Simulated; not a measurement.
Consider AlCu.

```
Al Cu
1.0
     2.95600    0.00000    0.00000
     0.00000    2.95600    0.00000
     0.00000    0.00000    2.95600
Al Cu
1 1
Direct
  0.89851 0.00000 0.94926
  0.50000 0.50000 0.50000
```

Space group Pm; a structure from a database of computed crystals, not necessarily the ambient phase; changed on purpose from its base cell (atom 1 (Al) moved by (-0.300, -0.150) A along x and z); not relaxed (largest force 1.7 eV/Å); computed pressure about 6 GPa in this cell; computed without spin polarisation.

All numbers below come from DFT PBEsol, scalar-relativistic, plane waves, PAW.

**What will maps of the valence pseudo-density and electron localisation function show?**

Al–Cu (2.31 Å): the density is about 0.39 e/Å³ at the midpoint; the ELF is about 0.45 at the midpoint.
Al–Cu (2.49 Å): ρ at the midpoint is about 0.3 e/Å³; the ELF is about 0.45 at the midpoint.

**Metal or insulator at this level of theory?**

It has no gap at the Fermi level in this calculation.

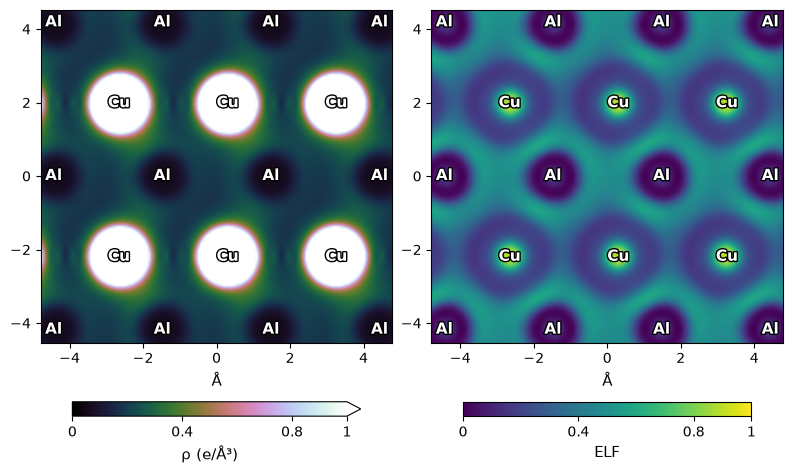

Computed valence pseudo-density and electron localisation function on the (011) plane of the conventional cell, in this order. 

In a PAW calculation such maps are meaningful between the atoms, not at the nuclei.

Timing: the PBEsol single point behind this (2 atoms in its input) took 1.7 min of wall time on 2 threads of AMD EPYC (Zen 3), with a peak memory of 1.2 GiB. Command: `dft run input.yaml --threads 2 --pin off --max-ram 5120MiB --backend cpu --events-out ev --progress --plain --runs-dir out`. The host was shared, and the program was a development build.
